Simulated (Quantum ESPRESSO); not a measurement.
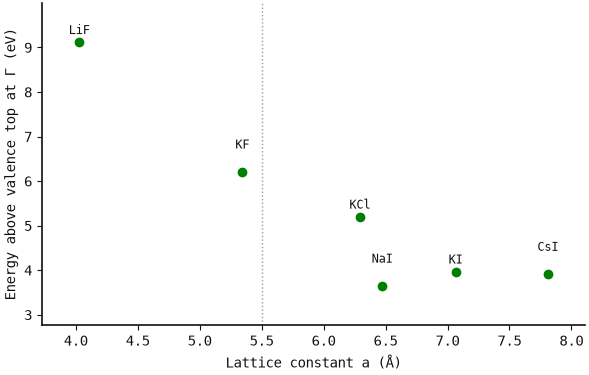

Lowest conduction level at Γ, counted from the valence-band top at Γ, for seven rocksalt crystals against the lattice constant, each in its database cell. All by Quantum ESPRESSO with PBE, without spin-orbit coupling, no moments; potentials: PseudoDojo 0.4.1 SR PBE standard (LiF and KI); SG15 PBE 1.2 (KF and KCl); SSSP 1.3 efficiency PBE (LiBr, NaI and CsI).

```
compound  a (Å)    k mesh  Γ (eV)
     LiF  4.028  11×11×11    9.11
      KF  5.344     6×6×6    6.20
     KCl  6.293     6×6×6    5.20
     NaI  6.473     7×7×7    3.64
      KI  7.066     7×7×7    3.96
     CsI  7.810     6×6×6    3.90
```

LiBr (a = 5.501 Å, dotted line) is left out. Estimate its value at Γ.

A straight line through the other values at Γ gives 6.31 eV. The run gives 4.94 eV at Γ, so the line misses by 1.37 eV: a straight line in the lattice constant doesn't capture this level.

Does the value at Γ follow the lattice constant?

Loosely: it tends to fall by about 1.4 eV per Å (correlation −0.89). More than one element changes from compound to compound, so size isn't the only cause. The lowest value is 3.64 eV (NaI) and the highest 9.11 eV (LiF).

LDA, GGA and most meta-GGA functionals understate gaps. Spin-orbit coupling is left out, which matters for Cs, I and Br. KCl: this potential file gives levels or pressures that part from those of other sets. The usual form of CsI is CsCl-type. The cells are as the databases list them, so they lie at different pressures for this functional.

Wall-clock times with 2 atoms in the input: PBE single point (5 runs), 5.5 to 82 s each on 1 to 4 threads or MPI ranks; PBE band structure (2 runs), 9.1 s to 2.7 min each on one thread. They ran on various AMD EPYC, Arm Neoverse and Intel Xeon processors. This isn't a like-for-like benchmark. The hosts were shared, so the times are rough. The version of Quantum ESPRESSO was 7.5.
